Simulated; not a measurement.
# MgAu: what the electrons do

Space group Pm-3m; the calculation finds a residual pressure of about 4 GPa at this fixed cell.

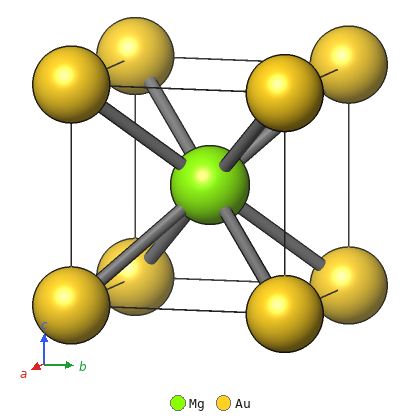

The conventional cell.

Input

```
crystal:
  lattice:
    - [3.259, 0.0, 0.0]
    - [0.0, 3.259, 0.0]
    - [0.0, 0.0, 3.259]
  atoms:
    - { symbol: Mg, position: [0.5, 0.5, 0.5] }
    - { symbol: Au, position: [0.0, 0.0, 0.0] }
basis:
  ecutwfc: 420
  fft_grid_basis: typed
kpoints:
  mp_grid: { grid: [10, 10, 10] }
hamiltonian:
  xc: pbe
  pseudopotentials: { kind: paw }
scf:
  occupations: { method: gaussian, width: 0.05 }
output:
  forces: true
  stress: true
  eigenvalues: true
  bader: true
  write_density: true
  volumetric_format: npy
  elf: true
```

Launched as:

```sh
dft run input.yaml --threads 1 --pin off --max-ram 2560MiB --backend cpu --events-out ev --progress --plain --runs-dir out
```

The picture shows the conventional cell (a = 3.26 Å, b = 3.26 Å, c = 3.26 Å, α = 90.00°, β = 90.00°, γ = 90.00°).

Level of theory: DFT PBE, scalar-relativistic, plane waves, PAW.

Core electrons are frozen (PAW), so the maps are meaningful between the atoms, not at the nuclei.

Part 1: Bonding charge

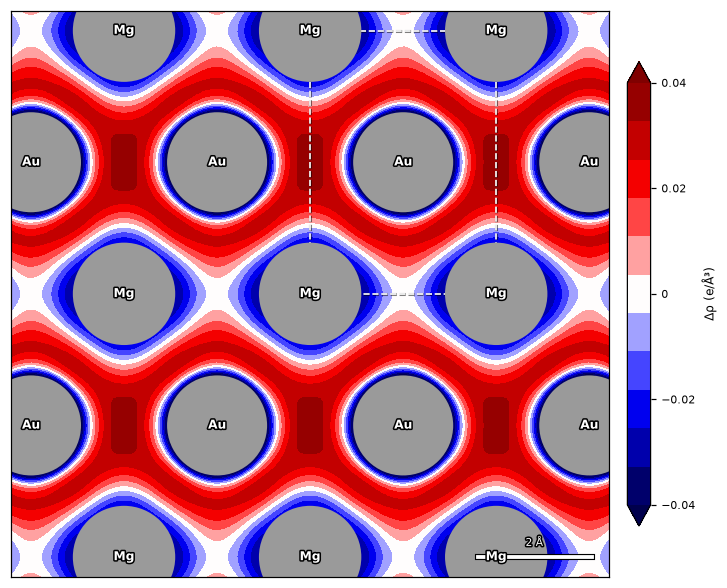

*Deformation density (self-consistent density less superposed neutral spherical atoms): a map on the (011̄) plane of the conventional cell, with grey discs over the atomic cores. Cores are masked to 0.9 Å (Mg) and 0.9 Å (Au).*

Describe the bonding charge.

Answer. Au–Mg (2.82 Å): Δρ is +0.03 e/Å³ at the midpoint. Mg–Mg (3.26 Å): Δρ is about zero at the midpoint. Au–Au (3.26 Å): Δρ is +0.04 e/Å³ at the midpoint. Over the whole cell, outside the masked cores, the largest gain, 0.04 e/Å³, lies 1.6 Å from a gold nucleus and 2.3 Å from a magnesium one, and the largest loss lies at the edge of the masked core of Au. The rearranged charge, half the integral of |Δρ|, is about 0.22 e an atom.

Part 2: Change of volume

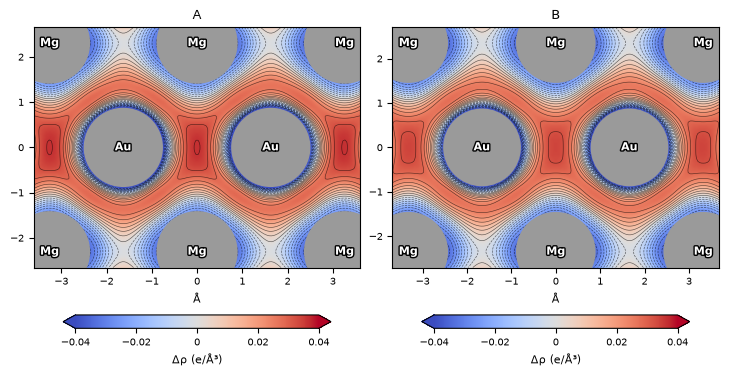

MgAu: deformation density on the (011) plane of the conventional cell at two volumes, with the same fractional coordinates and one colour scale. Grey discs cover the cores. Panel B has 106 % of the volume of panel A.

How do bonds, bonding charge and pressure respond to this change of volume?

Answer. From A to B, Au–Mg goes from 2.82 to 2.88 Å, and Δρ at its midpoint from +0.03 to +0.02 e/Å³. From A to B, Au–Au goes from 3.26 to 3.32 Å, and Δρ at its midpoint from +0.04 to +0.03 e/Å³. The pressure is 3.8 GPa in A and −1.4 GPa in B. The rearranged charge is 0.22 e an atom in A and 0.22 e in B.

Part 3: Moving an atom

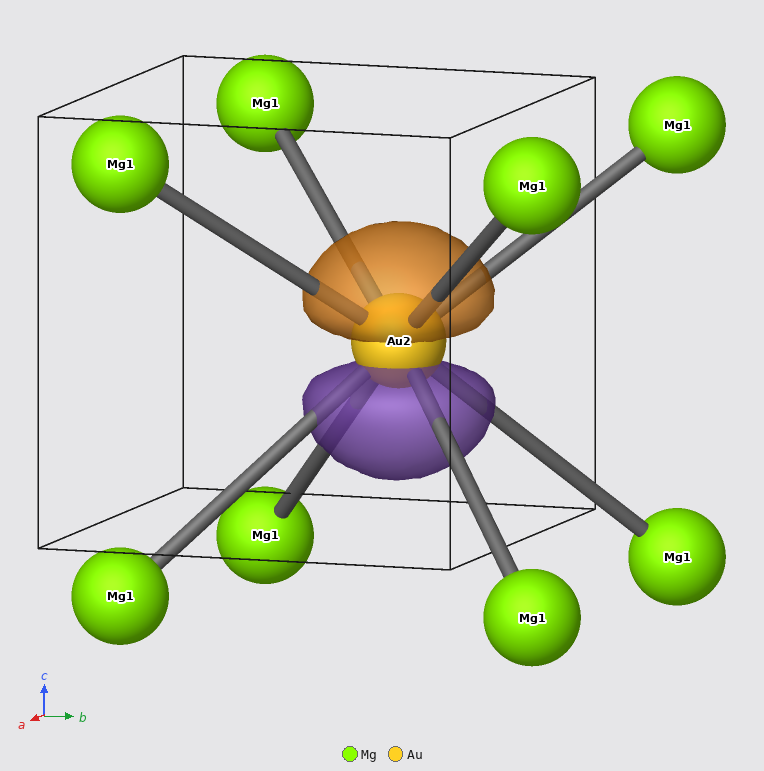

MgAu: one atom of the 2-atom cell (and its periodic copies) was moved a little. Density after less density before, orange at +0.8 and purple at −0.8 e/Å³, seen slightly off an axis; cell a = 3.26 Å, b = 3.26 Å, c = 3.26 Å, α = 90.00°, β = 90.00°, γ = 90.00°. The lobes lie largely inside the PAW sphere, where the density is a smoothed one.

Which atom moved, and which way?

Answer. Au2 moved towards the orange lobe, upwards in the picture. In the run the shift was 0.15 Å along [0 0 1] in the axes of the cell drawn.

How much does the computed force on the atom change?

Answer. The force on it changes by 0.52 eV/Å along the move, against it: a stiffness of about 3.5 eV/Å² for this sublattice shift.

Part 4: Putting it together

The two pressures give a mean stiffness −ΔP/Δln V of about 88 GPa over this range, with the atoms held at their fractional positions.

Run times: 8.1 s (base cell), 8.2 s (scaled cell) and 12 s (moved atom), on 1 thread of Arm Neoverse V2, with other jobs on the host.
